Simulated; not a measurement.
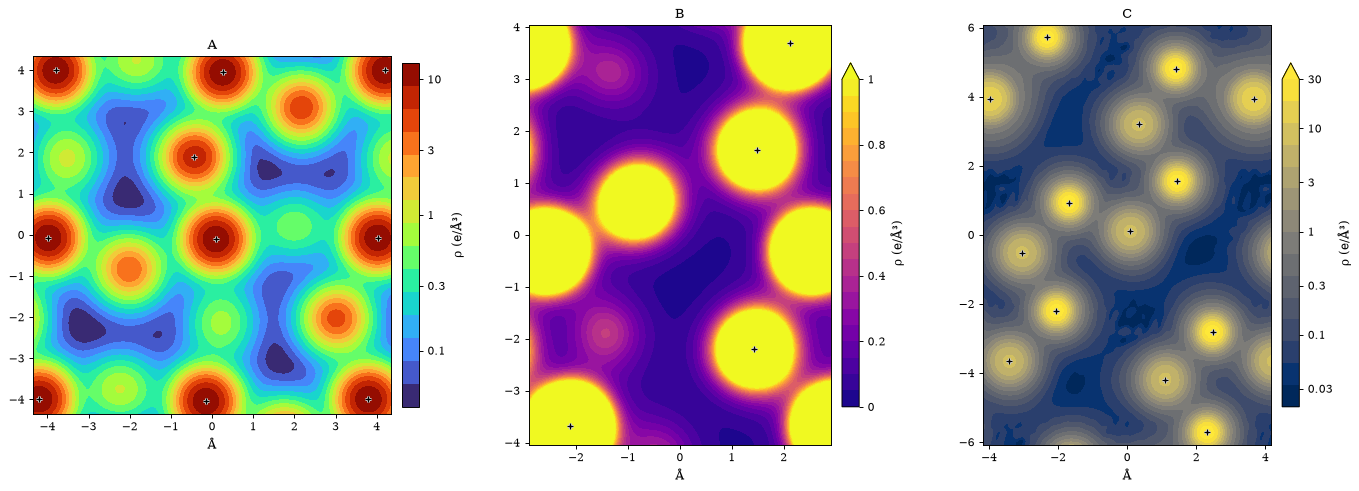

The valence charge density (pseudo) of 3 systems, each on a plane through atoms (crosses mark nuclei in the plane).

Computed with an electronic-structure code, DFT PBEsol, scalar-relativistic, plane waves, PAW.

System 1: Zn18TeO17 (cell with a defect), the (101̄) plane of the calculation cell. 

```cif
data_structure
_symmetry_space_group_name_H-M 'P 1'
_symmetry_Int_Tables_number 1
_cell_length_a 7.6481
_cell_length_b 7.6481
_cell_length_c 7.6481
_cell_angle_alpha 78.631
_cell_angle_beta 78.631
_cell_angle_gamma 78.631
_cell_volume 424.11
loop_
_atom_site_label
_atom_site_type_symbol
_atom_site_fract_x
_atom_site_fract_y
_atom_site_fract_z
_atom_site_occupancy
Zn1 Zn 0.30867 0.30867 0.97534 1
Zn2 Zn 0.94079 0.28278 0.26907 1
Zn3 Zn 0.60240 0.94079 0.94945 1
Zn4 Zn 0.60240 0.28278 0.60745 1
Zn5 Zn 0.28278 0.94079 0.26907 1
Zn6 Zn 0.94079 0.60240 0.94945 1
Zn7 Zn 0.94473 0.94473 0.61140 1
Zn8 Zn 0.61667 0.61667 0.28333 1
Zn9 Zn 0.28278 0.60240 0.60745 1
Zn10 Zn 0.22843 0.56311 0.22977 1
Zn11 Zn 0.89014 0.55576 0.55680 1
Zn12 Zn 0.56311 0.22843 0.22977 1
Zn13 Zn 0.56311 0.56311 0.89510 1
Zn14 Zn 0.22933 0.22933 0.49259 1
Zn15 Zn 0.89014 0.89014 0.22243 1
Zn16 Zn 0.82592 0.22933 0.89599 1
Zn17 Zn 0.55576 0.89014 0.55680 1
Zn18 Zn 0.22933 0.82592 0.89599 1
Te1 Te 0.15263 0.15263 0.81930 1
O1 O 0.81377 0.15079 0.15582 1
O2 O 0.48916 0.81377 0.81746 1
O3 O 0.48916 0.15079 0.48044 1
O4 O 0.15079 0.81377 0.15582 1
O5 O 0.81377 0.48916 0.81746 1
O6 O 0.81714 0.81714 0.48381 1
O7 O 0.48853 0.48853 0.15520 1
O8 O 0.15079 0.48916 0.48044 1
O9 O 0.09685 0.44228 0.10895 1
O10 O 0.76353 0.42856 0.43019 1
O11 O 0.44228 0.09685 0.10895 1
O12 O 0.44228 0.44228 0.76352 1
O13 O 0.08805 0.08805 0.40866 1
O14 O 0.76353 0.76353 0.09523 1
O15 O 0.74199 0.08805 0.75472 1
O16 O 0.42856 0.76353 0.43019 1
O17 O 0.08805 0.74199 0.75472 1
```

System 2: ZrO2, the (011̄) plane of the conventional cell. Space group P2₁/c; a cell that goes back to a database of computed crystals (as listed there, or changed since), not necessarily the ambient phase.

System 3: BaIn15O24 (cell charge −1, with a compensating background) (cell with a defect), the (001) plane of the calculation cell. 

```
Ba In O
1.0
    -5.51244   -3.18261    4.84570
     5.51244   -3.18261    4.84570
     0.00000    6.36521    4.84570
Ba In O
1 15 24
Direct
  0.61046 0.61046 0.61046
  0.14133 0.13898 0.64483
  0.13898 0.64483 0.14133
  0.64483 0.14133 0.13898
  0.84907 0.84907 0.84907
  0.35205 0.35289 0.86533
  0.35289 0.86533 0.35205
  0.86533 0.35205 0.35289
  0.35596 0.35596 0.35596
  0.85986 0.85920 0.35505
  0.85920 0.35505 0.85986
  0.35505 0.85986 0.85920
  0.14079 0.14079 0.14079
  0.64853 0.64264 0.13916
  0.64264 0.13916 0.64853
  0.13916 0.64853 0.64264
  0.60332 0.25940 0.40555
  0.10248 0.75097 0.39250
  0.10331 0.24987 0.89904
  0.59659 0.75733 0.90778
  0.25940 0.40555 0.60332
  0.75733 0.90778 0.59659
  0.75097 0.39250 0.10248
  0.24987 0.89904 0.10331
  0.40555 0.60332 0.25940
  0.89904 0.10331 0.24987
  0.90778 0.59659 0.75733
  0.39250 0.10248 0.75097
  0.36099 0.78722 0.60142
  0.90160 0.25726 0.60182
  0.90294 0.76065 0.09359
  0.39768 0.24233 0.10824
  0.60142 0.36099 0.78722
  0.09359 0.90294 0.76065
  0.10824 0.39768 0.24233
  0.60182 0.90160 0.25726
  0.78722 0.60142 0.36099
  0.24233 0.10824 0.39768
  0.25726 0.60182 0.90160
  0.76065 0.09359 0.90294
```

> Match each panel to its system.

Panel A is system 3, BaIn15O24: the plane holds In and O. In–O (2.06 Å): ρ at the midpoint is about 0.64 e/Å³. Panel B is system 2, ZrO2: the plane holds Zr and O. Zr–O (2.15 Å): the density is about 0.6 e/Å³ at the midpoint. Panel C is system 1, Zn18TeO17: the plane holds Zn, Te and O. Zn–Te (2.44 Å): ρ is about 0.51 e/Å³ halfway.

Wall time of the runs: PBEsol cell relaxation (12 atoms), 24 s; PBEsol relaxation (2 runs, 36 to 40 atoms), 29 to 45 s each. They ran on 8 threads of Arm Neoverse V1 or Arm Neoverse V2. Launch command: `dft run input.yaml --threads 8 --pin off --max-ram 16384MiB --backend cpu --events-out ev --progress --plain --runs-dir out`. The times give a sense of scale, and aren't a controlled comparison. The hosts were shared with other jobs. The program was a development build.
